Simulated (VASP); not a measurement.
# Energy of HgTe along an even scaling of the cell

System: HgTe (I-4m2, 2 atoms in the cell).
Method: Kohn-Sham DFT of a periodic cell, PBE, VASP PAW PBE potentials, recommended, no spin polarisation (VASP 6.6.1).

The 7 runs differ only in the geometry, by an even scaling of the cell at fixed fractional positions. The structure derives from a Materials Project entry.

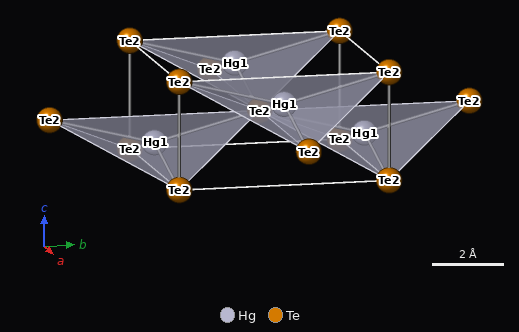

Figure 1. The structure of run 4 (polyhedral view of the cell 2 times as large as that of the calculation, set on its symmetry axes, seen slightly off an axis; polyhedra are completed across the faces of the cell; atoms are numbered from 1 in the order of the input).

## INCAR of run 4
```
  ALGO = Normal
  EDIFF = 1E-7
  ENCUT = 520
  GGA = PE
  ISIF = 2
  ISMEAR = -1
  LASPH = True
  LCHARG = False
  LREAL = False
  LWAVE = False
  NBANDS = 16
  NELM = 80
  PREC = Accurate
  SIGMA = 0.05
```

## KPOINTS of run 4
```
k-points
0
Gamma
  10 10 10
```

## POSCAR of run 4
```
HgTe
1.0
   -3.0456030000      3.0456030000      1.5594100000
    3.0456030000     -3.0456030000      1.5594100000
    3.0456030000      3.0456030000     -1.5594100000
Hg Te
1 1
Direct
    0.7500000000      0.2500000000      0.5000000000
    0.0000000000      0.0000000000      0.0000000000
```

Command:
```bash
cat potpaw_PBE.64/Hg/POTCAR potpaw_PBE.64/Te/POTCAR > POTCAR
mpirun -np 1 vasp_std > vasp.out
```

Lattice vectors (Å) and fractional positions of run 4:
```
  -3.045603    3.045603    1.559410
   3.045603   -3.045603    1.559410
   3.045603    3.045603   -1.559410
Hg  0.750000  0.250000  0.500000
Te  0.000000  0.000000  0.000000
```

Run 2 has the same physical settings and fractional positions; its lattice vectors (Å) are:
```
  -3.004441    3.004441    1.538334
   3.004441   -3.004441    1.538334
   3.004441    3.004441   -1.538334
```

## Results, with one run withheld

| run | volume per atom (Å³) | free energy per atom, from the lowest run given (meV) | pressure (GPa) |
| --- | --- | --- | --- |
| 1 | 27.193 | 16.37 | 3.09 |
| 2 | 27.772 | ? | ? |
| 3 | 28.351 | 1.86 | 0.93 |
| 4 | 28.929 | 0.00 | 0.04 |
| 5 | 29.508 | 1.17 | −0.75 |
| 6 | 30.086 | 5.00 | −1.44 |
| 7 | 30.665 | 11.17 | −2.05 |

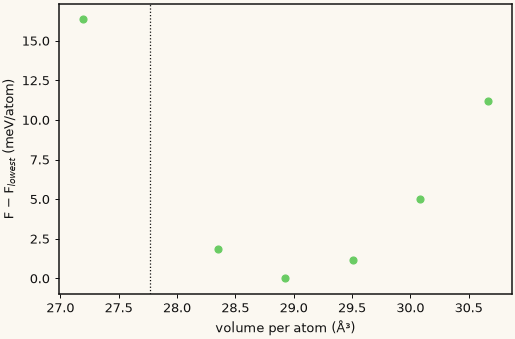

Figure 2. Free energy per atom of the runs given; the dotted line marks run 2.

Fit the runs given and predict run 2.

A cubic polynomial in V^(−2/3) (the Birch–Murnaghan form), fitted to the 6 runs given, misses them by under 0.01 meV per atom. With x = V^(−2/3) − 0.10574 Å⁻², it reads F = 0.033376 − 363.62 x + 7.4685e+05 x² + 5.0019e+06 x³ (meV per atom). At run 2 it gives 7.16 meV per atom, and the run itself gives 7.17. The slope of the fit gives a pressure −dF/dV of 1.98 GPa there, and the run prints 1.94 GPa. The fit has its minimum at 28.983 Å³ per atom, where V d²F/dV² gives 41.4 GPa. Cell shape and fractional positions are held, so this is the stiffness under even scaling; the relaxed bulk modulus wasn't computed.

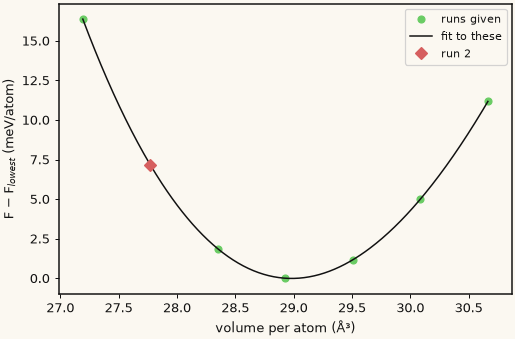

Figure 3. The fit and the withheld run.

## OSZICAR and lines of OUTCAR (run 2)
```
N       E                     dE             d eps       ncg     rms          rms(c)
DAV:   1     0.995300381399E+02    0.99530E+02   -0.79832E+03  3264   0.980E+02
DAV:   2    -0.442925652157E+00   -0.99973E+02   -0.92811E+02  3848   0.230E+02
DAV:   3    -0.339470672867E+01   -0.29518E+01   -0.29430E+01  4120   0.395E+01
DAV:   4    -0.340742481173E+01   -0.12718E-01   -0.12717E-01  4096   0.280E+00
DAV:   5    -0.340757380882E+01   -0.14900E-03   -0.14900E-03  4264   0.309E-01    0.803E+00
DAV:   6    -0.323500819894E+01    0.17257E+00   -0.34851E-01  3808   0.735E+00    0.551E+00
DAV:   7    -0.323301419123E+01    0.19940E-02   -0.43310E-02  3920   0.149E+00    0.194E+00
DAV:   8    -0.323248746054E+01    0.52673E-03   -0.41856E-03  3720   0.702E-01    0.250E-01
DAV:   9    -0.323249049410E+01   -0.30336E-05   -0.46217E-04  4288   0.229E-01    0.446E-02
DAV:  10    -0.323250043872E+01   -0.99446E-05   -0.38315E-05  3976   0.576E-02    0.285E-02
DAV:  11    -0.323250631116E+01   -0.58724E-05   -0.87417E-06  4088   0.216E-02    0.130E-02
DAV:  12    -0.323250631534E+01   -0.41812E-08   -0.66323E-07  3744   0.569E-03
   1 F= -.32325063E+01 E0= -.32273690E+01  d E =-.102746E-01
[... from OUTCAR:]
  free energy    TOTEN  =        -3.23250632 eV
  energy without entropy =       -3.22223173  energy(sigma->0) =       -3.22736902
 E-fermi :   4.8692     XC(G=0): -10.0247     alpha+bet : -9.2677
  free  energy   TOTEN  =        -3.2325063153 eV
  energy  without entropy=       -3.2222317255  energy(sigma->0) =       -3.22736902
```

Notes: Spin–orbit coupling is left out, which matters for Hg.

Wall times with 2 atoms in the input: PBE equation of state (6 runs), 38 to 40 s each; PBE single point, 39 s. They ran on one MPI rank of Intel Xeon Platinum 8559C (Emerald Rapids). Each time covers all that its run computed. The hosts were shared with other jobs.
